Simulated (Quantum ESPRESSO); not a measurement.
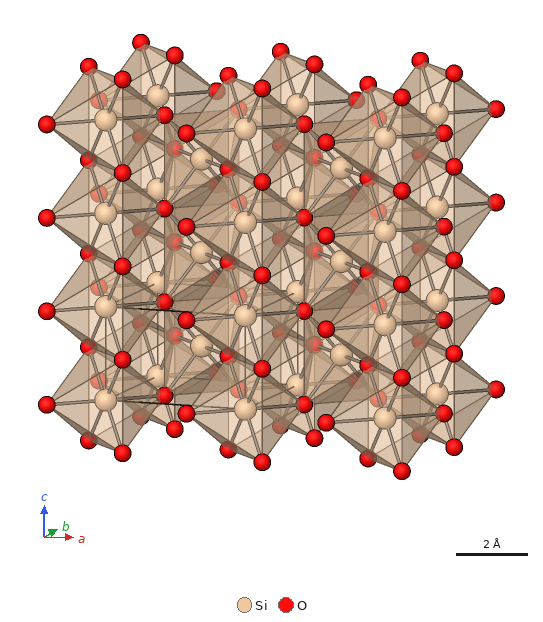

**Figure 1.** The structure as given in the input (polyhedral view of the cell of the calculation, repeated 2 × 1 × 3, seen slightly off an axis; polyhedra are completed across the faces of the cell).

**Single-point calculation, with input and output: SiO₂**

System: SiO₂ (6 atoms in the cell).
Method: Kohn-Sham DFT of a periodic cell, PBE, SG15 PBE 1.2, no spin polarisation (Quantum ESPRESSO 7.5).

The structure derives from a Materials Project entry.

## The program's output
```
This program is part of the open-source Quantum ESPRESSO suite
     for quantum simulation of materials; please cite
         "P. Giannozzi et al., J. Phys.:Condens. Matter 21 395502 (2009);
         "P. Giannozzi et al., J. Phys.:Condens. Matter 29 465901 (2017);
         "P. Giannozzi et al., J. Chem. Phys. 152 154105 (2020);
          URL
     in publications or presentations arising from this work. More details at

     Message from routine setup:
     using ibrav=0 with symmetry is DISCOURAGED, use correct ibrav instead

     K-points division:     npool     =       2
     Subspace diagonalization in iterative solution of the eigenvalue problem:
     a serial algorithm will be used

     --------------------
     sticks:   dense  smooth     PW     G-vecs:    dense   smooth      PW
     Min         894     894    264                18173    18173    2920
     Max         895     895    265                18174    18174    2921
     Sum        1789    1789    529                36347    36347    5841

     Using Slab Decomposition

     bravais-lattice index     =            0
     lattice parameter (alat)  =       7.9995  a.u.
     unit-cell volume          =     325.7197 (a.u.)^3
     number of atoms/cell      =            6
     number of atomic types    =            2
     number of electrons       =        32.00
     number of Kohn-Sham states=           24
     kinetic-energy cutoff     =      88.0000  Ry
     charge density cutoff     =     352.0000  Ry
     scf convergence threshold =      1.2E-09
     mixing beta               =       0.5000
     number of iterations used =            8  plain     mixing
     Exchange-correlation= PBE
                           (   1   4   3   4   0   0   0)

     celldm(1)=   7.999530  celldm(2)=   0.000000  celldm(3)=   0.000000
     celldm(4)=   0.000000  celldm(5)=   0.000000  celldm(6)=   0.000000

     crystal axes: (cart. coord. in units of alat)
               a(1) = (   1.000000   0.000000   0.000000 )
               a(2) = (   0.000000   1.000000   0.000000 )
               a(3) = (   0.000000   0.000000   0.636283 )

     reciprocal axes: (cart. coord. in units 2 pi/alat)
               b(1) = (  1.000000  0.000000  0.000000 )
               b(2) = (  0.000000  1.000000  0.000000 )
               b(3) = (  0.000000  0.000000  1.571627 )

     PseudoPot. # 1 for Si read from file:
     Si_ONCV_PBE-1.2.upf
     Pseudo is Norm-conserving, Zval =  4.0
     Generated using ONCVPSP code by D. R. Hamann
     Using radial grid of  602 points,  4 beta functions with:
                l(1) =   0
                l(2) =   0
                l(3) =   1
                l(4) =   1

     PseudoPot. # 2 for O  read from file:
     O_ONCV_PBE-1.2.upf
     Pseudo is Norm-conserving, Zval =  6.0
     Generated using ONCVPSP code by D. R. Hamann
     Using radial grid of  602 points,  4 beta functions with:
                l(1) =   0
                l(2) =   0
                l(3) =   1
                l(4) =   1

     atomic species   valence    mass     pseudopotential
     Si                4.00    28.08500     Si( 1.00)
     O                 6.00    15.99900     O ( 1.00)

     16 Sym. Ops., with inversion, found ( 8 have fractional translation)

   Cartesian axes

     site n.     atom                  positions (alat units)
         1        Si     tau(   1) = (   0.0000000   0.0000000   0.0000000  )
         2        Si     tau(   2) = (   0.5000000   0.5000000   0.3181417  )
         3        O      tau(   3) = (   0.8068390   0.1931610   0.3181417  )
         4        O      tau(   4) = (   0.3068390   0.3068390   0.0000000  )
         5        O      tau(   5) = (   0.1931610   0.8068390   0.3181417  )
         6        O      tau(   6) = (   0.6931610   0.6931610   0.0000000  )

     number of k points=    24  Fermi-Dirac smearing, width (Ry)=  0.0037
                       cart. coord. in units 2pi/alat
        k(    1) = (   0.0000000   0.0000000   0.0000000), wk =   0.0208333
        k(    2) = (   0.0000000   0.0000000   0.2619378), wk =   0.0416667
        k(    3) = (   0.0000000   0.0000000   0.5238756), wk =   0.0416667
        k(    4) = (   0.0000000   0.0000000  -0.7858134), wk =   0.0208333
        k(    5) = (   0.0000000   0.2500000   0.0000000), wk =   0.0833333
        k(    6) = (   0.0000000   0.2500000   0.2619378), wk =   0.1666667
        k(    7) = (   0.0000000   0.2500000   0.5238756), wk =   0.1666667
        k(    8) = (   0.0000000   0.2500000  -0.7858134), wk =   0.0833333
        k(    9) = (   0.0000000  -0.5000000   0.0000000), wk =   0.0416667
        k(   10) = (   0.0000000  -0.5000000   0.2619378), wk =   0.0833333
        k(   11) = (   0.0000000  -0.5000000   0.5238756), wk =   0.0833333
        k(   12) = (   0.0000000  -0.5000000  -0.7858134), wk =   0.0416667
        k(   13) = (   0.2500000   0.2500000   0.0000000), wk =   0.0833333
        k(   14) = (   0.2500000   0.2500000   0.2619378), wk =   0.1666667
        k(   15) = (   0.2500000   0.2500000   0.5238756), wk =   0.1666667
        k(   16) = (   0.2500000   0.2500000  -0.7858134), wk =   0.0833333
        k(   17) = (   0.2500000  -0.5000000   0.0000000), wk =   0.0833333
        k(   18) = (   0.2500000  -0.5000000   0.2619378), wk =   0.1666667
        k(   19) = (   0.2500000  -0.5000000   0.5238756), wk =   0.1666667
        k(   20) = (   0.2500000  -0.5000000  -0.7858134), wk =   0.0833333
        k(   21) = (  -0.5000000  -0.5000000   0.0000000), wk =   0.0208333
        k(   22) = (  -0.5000000  -0.5000000   0.2619378), wk =   0.0416667
        k(   23) = (  -0.5000000  -0.5000000   0.5238756), wk =   0.0416667
        k(   24) = (  -0.5000000  -0.5000000  -0.7858134), wk =   0.0208333

     Dense  grid:    36347 G-vectors     FFT dimensions: (  48,  48,  32)

     Initial potential from superposition of free atoms

     starting charge      31.9037, renormalised to      32.0000
     Starting wfcs are random

     Self-consistent Calculation

     iteration #  1     ecut=    88.00 Ry     beta= 0.50
     Davidson diagonalization with overlap
     ethr =  1.00E-02,  avg # of iterations = 10.0

     total energy              =    -143.91741620 Ry
     estimated scf accuracy    <       0.89338926 Ry

     iteration #  2     ecut=    88.00 Ry     beta= 0.50
     Davidson diagonalization with overlap
     ethr =  2.79E-03,  avg # of iterations =  2.1

     total energy              =    -144.12089358 Ry
     estimated scf accuracy    <       0.03314117 Ry

     iteration #  3     ecut=    88.00 Ry     beta= 0.50
     Davidson diagonalization with overlap
     ethr =  1.04E-04,  avg # of iterations =  6.8

     total energy              =    -144.12533805 Ry
     estimated scf accuracy    <       0.00602415 Ry

     iteration #  4     ecut=    88.00 Ry     beta= 0.50
     Davidson diagonalization with overlap
     ethr =  1.88E-05,  avg # of iterations =  4.3

     total energy              =    -144.12555842 Ry
     estimated scf accuracy    <       0.00062200 Ry

     iteration #  5     ecut=    88.00 Ry     beta= 0.50
     Davidson diagonalization with overlap
     ethr =  1.94E-06,  avg # of iterations =  5.5

     total energy              =    -144.12574014 Ry
     estimated scf accuracy    <       0.00018065 Ry

     iteration #  6     ecut=    88.00 Ry     beta= 0.50
     Davidson diagonalization with overlap
     ethr =  5.65E-07,  avg # of iterations =  2.0

     total energy              =    -144.12578608 Ry
     estimated scf accuracy    <       0.00000789 Ry

     iteration #  7     ecut=    88.00 Ry     beta= 0.50
     Davidson diagonalization with overlap
     ethr =  2.47E-08,  avg # of iterations =  1.8

     total energy              =    -144.12578729 Ry
     estimated scf accuracy    <       0.00000014 Ry

     iteration #  8     ecut=    88.00 Ry     beta= 0.50
     Davidson diagonalization with overlap
     ethr =  4.26E-10,  avg # of iterations =  3.0

     total energy              =    -144.12578739 Ry
     estimated scf accuracy    <       0.00000001 Ry

     iteration #  9     ecut=    88.00 Ry     beta= 0.50
     Davidson diagonalization with overlap
     ethr =  3.15E-11,  avg # of iterations =  1.9

     total energy              =    -144.12578738 Ry
     estimated scf accuracy    <          6.4E-09 Ry

     iteration # 10     ecut=    88.00 Ry     beta= 0.50
     Davidson diagonalization with overlap
     ethr =  2.01E-11,  avg # of iterations =  2.0

     End of self-consistent calculation

          k = 0.0000 0.0000 0.0000 (  4539 PWs)   bands (ev):

   -12.1377  -8.6757  -8.6757  -8.5152  -0.5706   3.8181   3.8181   4.0847
     4.8118   5.0368   6.9534   6.9534   7.5139   9.1449   9.1449   9.9963
    15.1146  16.6424  18.3680  18.3680  21.1131  21.5869  23.8197  23.8197

          k = 0.0000 0.0000 0.2619 (  4523 PWs)   bands (ev):

   -11.7844  -8.5042  -8.5042  -8.4809  -0.4454   3.9532   4.1127   4.1127
     4.4730   4.5065   5.8732   5.8732   6.3759   8.8837   8.8837   9.6844
    16.2791  18.3275  19.7825  19.7825  20.1205  22.8050  23.7297  23.7298

          k = 0.0000 0.0000 0.5239 (  4499 PWs)   bands (ev):

   -10.8152  -8.6794  -8.1268  -8.1268  -0.1786   2.6081   3.2523   4.0978
     4.0978   4.9156   4.9156   5.0323   5.5691   8.1087   8.1087   8.6794
    17.6012  19.9097  20.5689  21.9759  21.9759  23.4500  23.4500  23.5485

          k = 0.0000 0.0000-0.7858 (  4520 PWs)   bands (ev):

    -9.5671  -9.5671  -7.9168  -7.9168   0.7038   0.7038   3.3311   3.3311
     3.8885   3.8885   5.5546   5.5546   7.1301   7.1301   7.4481   7.4481
    18.7169  18.7169  22.3330  22.3330  22.3532  22.3532  23.4202  23.4206

          k = 0.0000 0.2500 0.0000 (  4534 PWs)   bands (ev):

   -11.8284  -9.7372  -8.5289  -8.0722  -0.1384   2.5241   4.1249   4.9824
     5.0432   5.9432   6.4694   7.0807   7.5607   7.9782   9.0425   9.5541
    16.0227  17.1066  18.5094  18.5734  21.6121  22.0635  22.4721  23.1948

          k = 0.0000 0.2500 0.2619 (  4538 PWs)   bands (ev):

   -11.4871  -9.5155  -8.3820  -8.0350   0.0685   2.7444   3.3477   4.5878
     4.7474   5.5450   6.1014   6.2089   6.4215   8.3025   8.7632   9.4334
    16.8618  18.6296  19.8098  19.8408  20.8749  22.2838  22.4402  23.4325

          k = 0.0000 0.2500 0.5239 (  4546 PWs)   bands (ev):

   -10.5648  -9.0917  -8.0956  -8.0760   0.3269   2.1637   2.4734   3.3571
     4.0016   4.3099   5.9797   5.9873   6.3540   8.0123   8.1017   8.7911
    17.8478  19.6272  20.1884  20.9908  22.0082  22.9092  23.3264  23.3774

          k = 0.0000 0.2500-0.7858 (  4520 PWs)   bands (ev):

    -9.4580  -9.4580  -8.0357  -8.0357   0.7233   0.7233   2.8490   2.8490
     3.5793   3.5793   6.1519   6.1519   7.3375   7.3375   7.8680   7.8680
    18.6395  18.6395  20.5141  20.5141  22.4955  22.4955  23.8623  23.8623

          k = 0.0000-0.5000 0.0000 (  4532 PWs)   bands (ev):

   -10.9585 -10.9585  -8.2053  -8.2053   0.9721   0.9721   5.5823   5.5823
     5.6699   5.6699   6.3093   6.3093   7.3682   7.3682   8.9579   8.9579
    17.3551  17.3551  18.9491  18.9491  20.8713  20.8713  23.3946  23.3946

          k = 0.0000-0.5000 0.2619 (  4554 PWs)   bands (ev):

   -10.6576 -10.6576  -8.1223  -8.1223   1.2555   1.2555   3.6696   3.6696
     5.6035   5.6035   6.6981   6.6981   7.0955   7.0955   8.7962   8.7962
    18.2156  18.2156  20.3591  20.3591  20.8426  20.8426  22.4724  22.4724

          k = 0.0000-0.5000 0.5239 (  4546 PWs)   bands (ev):

    -9.8961  -9.8961  -8.0544  -8.0544   1.5420   1.5420   2.0242   2.0242
     4.1664   4.1664   6.5771   6.5771   7.4689   7.4689   8.4815   8.4815
    18.6797  18.6797  19.8914  19.8914  22.6229  22.6229  23.2100  23.2101

          k = 0.0000-0.5000-0.7858 (  4568 PWs)   bands (ev):

    -9.3253  -9.3253  -8.1791  -8.1791   0.8252   0.8252   2.1802   2.1802
     3.6894   3.6894   6.1982   6.1982   7.7875   7.7875   8.3367   8.3367
    18.4940  18.4940  19.5764  19.5764  22.1288  22.1288  24.1691  24.1691

          k = 0.2500 0.2500 0.0000 (  4549 PWs)   bands (ev):

   -11.5400  -9.9085  -8.8431  -8.1271   0.3788   2.5940   3.8477   5.2614
     5.4915   6.1433   6.4270   6.8946   7.4731   7.5689   8.6149   9.2313
    16.3965  17.3859  18.5518  19.2772  21.3951  22.5616  22.7461  22.8660

          k = 0.2500 0.2500 0.2619 (  4552 PWs)   bands (ev):

   -11.2117  -9.6835  -8.6592  -8.0674   0.5548   2.1986   4.0482   4.2343
     4.9560   5.2844   6.0541   6.3015   6.8935   8.0485   8.5439   9.2625
    17.1375  18.6055  19.6916  20.5521  21.0771  22.2275  22.5799  23.2530

          k = 0.2500 0.2500 0.5239 (  4540 PWs)   bands (ev):

   -10.3408  -9.2308  -8.2514  -8.0623   0.3579   1.4758   2.6582   3.3781
     3.7571   5.0504   5.0988   6.8588   6.8854   7.9197   8.1861   8.8548
    17.6387  18.7017  20.4685  21.6839  22.1189  22.4828  22.7530  23.6332

          k = 0.2500 0.2500-0.7858 (  4514 PWs)   bands (ev):

    -9.4167  -9.3408  -8.1576  -8.0221  -0.0640   0.8966   2.6554   2.7245
     2.9216   4.8636   5.5987   6.9886   7.5481   7.6163   7.8192   8.2729
    17.7158  18.2312  20.1935  21.6743  21.7333  22.3913  23.2376  24.1778

          k = 0.2500-0.5000 0.0000 (  4552 PWs)   bands (ev):

   -10.7602 -10.7602  -8.5700  -8.5700   1.5441   1.5441   5.0037   5.0037
     5.8354   5.8354   6.7355   6.7355   7.1443   7.1443   8.5875   8.5875
    17.1758  17.1758  19.3934  19.3934  21.6038  21.6038  23.8420  23.8427

          k = 0.2500-0.5000 0.2619 (  4554 PWs)   bands (ev):

   -10.4740 -10.4740  -8.4337  -8.4337   1.4994   1.4994   4.0260   4.0260
     5.2320   5.2320   6.4462   6.4462   7.3377   7.3377   8.6860   8.6860
    17.9248  17.9248  20.5911  20.5911  21.5367  21.5367  22.8317  22.8318

          k = 0.2500-0.5000 0.5239 (  4530 PWs)   bands (ev):

    -9.7725  -9.7725  -8.1976  -8.1976   0.6809   0.6809   3.0754   3.0754
     4.0102   4.0102   6.5544   6.5544   7.6762   7.6762   8.5538   8.5538
    17.8177  17.8177  20.9482  20.9482  22.0597  22.0597  23.7130  23.7131

          k = 0.2500-0.5000-0.7858 (  4528 PWs)   bands (ev):

    -9.2932  -9.2932  -8.1517  -8.1517   0.0222   0.0222   2.4501   2.4501
     4.0785   4.0785   6.5371   6.5371   7.8273   7.8273   8.4554   8.4554
    17.4347  17.4347  20.4981  20.4981  22.1489  22.1489  23.4922  23.4922

          k =-0.5000-0.5000 0.0000 (  4568 PWs)   bands (ev):

   -10.4838 -10.4838  -9.0014  -9.0014   2.3098   2.3098   4.2878   4.2878
     6.0858   6.0858   6.8367   6.8367   7.4695   7.4695   7.8407   7.8407
    17.0761  17.0761  19.8478  19.8478  22.7898  22.7898  23.3773  23.3773

          k =-0.5000-0.5000 0.2619 (  4584 PWs)   bands (ev):

   -10.2229 -10.2229  -8.8065  -8.8065   1.7688   1.7688   4.2390   4.2390
     5.4816   5.4816   5.6424   5.6424   8.0018   8.0018   8.1816   8.1816
    17.7490  17.7490  20.8407  20.8407  22.6167  22.6168  22.8649  22.8650

          k =-0.5000-0.5000 0.5239 (  4536 PWs)   bands (ev):

    -9.6198  -9.6198  -8.3711  -8.3711   0.3449   0.3449   2.9336   2.9336
     5.3851   5.3851   5.4625   5.4625   8.3472   8.3472   8.3677   8.3677
    17.4149  17.4149  21.1925  21.1925  21.9218  21.9218  24.2591  24.2597

          k =-0.5000-0.5000-0.7858 (  4520 PWs)   bands (ev):

    -9.2604  -9.2604  -8.1240  -8.1240  -0.4542  -0.4542   2.1564   2.1564
     5.5482   5.5482   5.6763   5.6763   8.2845   8.2845   8.5335   8.5335
    16.8999  16.8999  20.7736  20.7736  21.6457  21.6457  23.9200  23.9201

     the Fermi energy is    13.0730 ev

!    total energy              =    -144.12578738 Ry
     estimated scf accuracy    <          2.7E-12 Ry
     smearing contrib. (-TS)   =       0.00000000 Ry
     internal energy E=F+TS    =    -144.12578738 Ry

     The total energy is F=E-TS. E is the sum of the following terms:
     one-electron contribution =     -15.95337469 Ry
     hartree contribution      =      32.04052717 Ry
     xc contribution           =     -33.96576736 Ry
     ewald contribution        =    -126.24717250 Ry

     convergence has been achieved in  10 iterations

     Forces acting on atoms (cartesian axes, Ry/au):

     atom    1 type  1   force =     0.00000000    0.00000000    0.00000000
     atom    2 type  1   force =     0.00000000    0.00000000    0.00000000
     atom    3 type  2   force =    -0.00189371    0.00189371    0.00000000
     atom    4 type  2   force =    -0.00189371   -0.00189371    0.00000000
     atom    5 type  2   force =     0.00189371   -0.00189371    0.00000000
     atom    6 type  2   force =     0.00189371    0.00189371   -0.00000000

     Total force =     0.005356     Total SCF correction =     0.000001

     Computing stress (Cartesian axis) and pressure

          total   stress  (Ry/bohr**3)                   (kbar)     P=       13.11
   0.00008283   0.00000000   0.00000000           12.18        0.00        0.00
   0.00000000   0.00008283   0.00000000            0.00       12.18        0.00
   0.00000000   0.00000000   0.00010174            0.00        0.00       14.97

=------------------------------------------------------------------------------=
   JOB DONE.
=------------------------------------------------------------------------------=
```

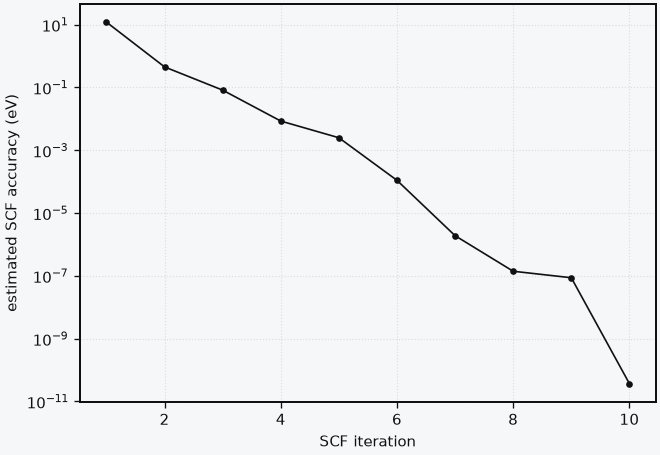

**Figure 2.** Convergence of the self-consistent field: estimated SCF accuracy against the iteration. The field takes 10 iterations in all.

The run was set up as follows.

## The input
```
&CONTROL
  calculation = 'scf'
  prefix = 'pwscf'
  outdir = './tmp'
  pseudo_dir = './pseudo'
  tprnfor = .true.
  tstress = .true.
  disk_io = 'nowf'
/
&SYSTEM
  ibrav = 0
  nat = 6
  ntyp = 2
  ecutwfc = 88
  nbnd = 24
  occupations = 'smearing'
  smearing = 'fd'
  degauss = 0.00367493
/
&ELECTRONS
  conv_thr = 1.2d-09
  electron_maxstep = 120
  mixing_beta = 0.5
/
ATOMIC_SPECIES
Si    28.0850 Si_ONCV_PBE-1.2.upf
O     15.9990 O_ONCV_PBE-1.2.upf
CELL_PARAMETERS angstrom
   4.2331690000    0.0000000000    0.0000000000
   0.0000000000    4.2331690000    0.0000000000
   0.0000000000    0.0000000000    2.6934950000
ATOMIC_POSITIONS crystal
Si     0.0000000000    0.0000000000    0.0000000000
Si     0.5000000000    0.5000000000    0.5000000000
O      0.8068390000    0.1931610000    0.5000000000
O      0.3068390000    0.3068390000    0.0000000000
O      0.1931610000    0.8068390000    0.5000000000
O      0.6931610000    0.6931610000    0.0000000000
K_POINTS automatic
4 4 6 0 0 0
```

Command:
```bash
OMP_NUM_THREADS=1 mpirun -n 4 pw.x -nk 2 -in pw.in > pw.out
```

## Summary

| quantity | value |
| --- | --- |
| outcome | converged |
| space group (tolerance 0.01 Å) | P4₂/mnm (136) |
| electrons treated | 32 |
| free energy | −1960.9312 eV |
| Fermi energy | 13.073 eV |
| gap on the k-point mesh | 5.12 eV |
| pressure | 1.31 GPa |
| largest force (length of the vector) | 0.069 eV/Å |
| hardware | 4 threads of Intel Xeon @ 2.90GHz (Ice Lake), 128 GiB of memory available, shared host |
| wall time | 21 s (CPU time 81 s) |
| peak memory | 0.28 GiB |
